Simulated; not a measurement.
This input was run:

```
crystal:
  lattice:
    - [6.8964600996, 0.0, 0.0]
    - [0.0, 3.7951243495, 0.0]
    - [0.0, 0.0, 5.2480916054]
  atoms:
    - { symbol: Hf, position: [0.1757244302, 0.25, 0.6264357066] }
    - { symbol: Hf, position: [0.3242755698, 0.75, 0.1264357066] }
    - { symbol: Hf, position: [0.6757244302, 0.25, 0.8735642934] }
    - { symbol: Hf, position: [0.8242755698, 0.75, 0.3735642934] }
    - { symbol: Si, position: [0.0431182149, 0.25, 0.1401298123] }
    - { symbol: Si, position: [0.4568817851, 0.75, 0.6401298123] }
    - { symbol: Si, position: [0.5431182149, 0.25, 0.3598701877] }
    - { symbol: Si, position: [0.9568817851, 0.75, 0.8598701877] }
basis:
  ecutwfc: 420
kpoints:
  mp_grid: { grid: [6, 10, 8] }
  band_path:
    path:
      - [[0.0, 0.0, 0.0], [0.5, 0.0, 0.0], [0.5, 0.5, 0.0], [0.0, 0.5, 0.0], [0.0, 0.0, 0.0], [0.0, 0.0, 0.5], [0.5, 0.0, 0.5], [0.5, 0.5, 0.5], [0.0, 0.5, 0.5], [0.0, 0.0, 0.5]]
      - [[0.5, 0.0, 0.0], [0.5, 0.0, 0.5]]
      - [[0.0, 0.5, 0.0], [0.0, 0.5, 0.5]]
      - [[0.5, 0.5, 0.0], [0.5, 0.5, 0.5]]
    npoints: 14
hamiltonian:
  xc: pbe
scf:
  occupations: { method: gaussian, width: 0.1 }
  n_extra_bands: 20
output:
  forces: true
  stress: true
  eigenvalues: true
  populations: true
  dos: { projected: true, de: 0.02, nscf_kmesh: { grid: [8, 12, 10] } }
  bader: true
  write_density: true
  write_potential: true
  elf: true
  volumetric_format: npy
```

Launched with:
```bash
dft run input.yaml --threads 1 --pin off --max-ram 2560MiB --backend cpu --events-out ev --progress --plain --runs-dir out
```

Predict the main features of the band structure and density of states. The path is Γ–X–S–Y–Γ–Z–U–R–T–Z|X–U|Y–T|S–R.

A metal: 4 bands cross the Fermi level along this path. At Z the nearest levels lie 0.24 eV below and 0.86 eV above the Fermi level. The density of states at the Fermi level isn't well fixed here: it changes fast, and within 0.3 eV it runs from 1.1 to 2.8 per eV and cell. By projected weight, the states within 0.3 eV of the Fermi level are Hf (80 %) and Si (20 %).

Spin-orbit coupling is left out, which matters for Hf.

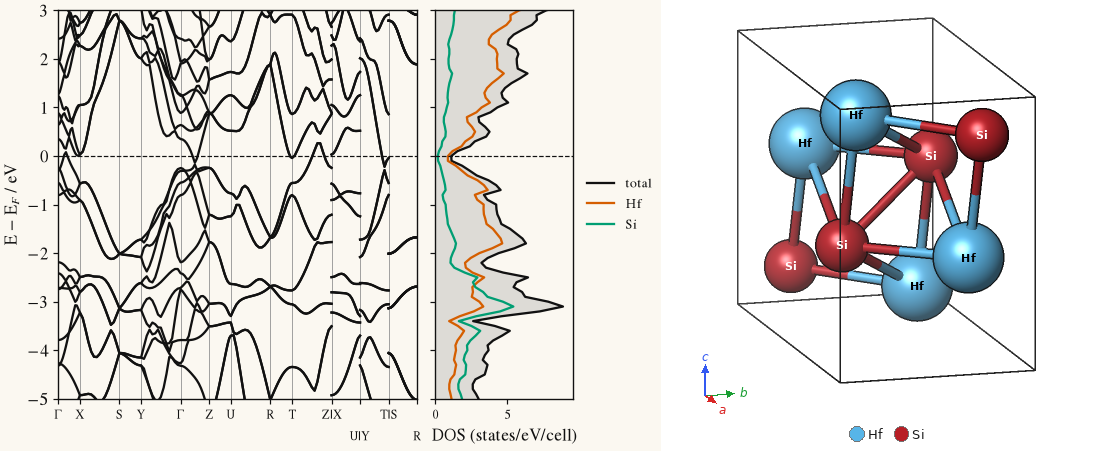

Band structure and density of states, beside the structure. Energies are counted from the Fermi level. The partial curves are projected on Löwdin-orthogonalised atomic shells.

A run of the PBE single point behind this (8 atoms in its input) took 5.3 min of wall time on one thread of Arm Neoverse V1, with a peak memory of 1.6 GiB. The host was shared, so the time is rough. The program was a development build.
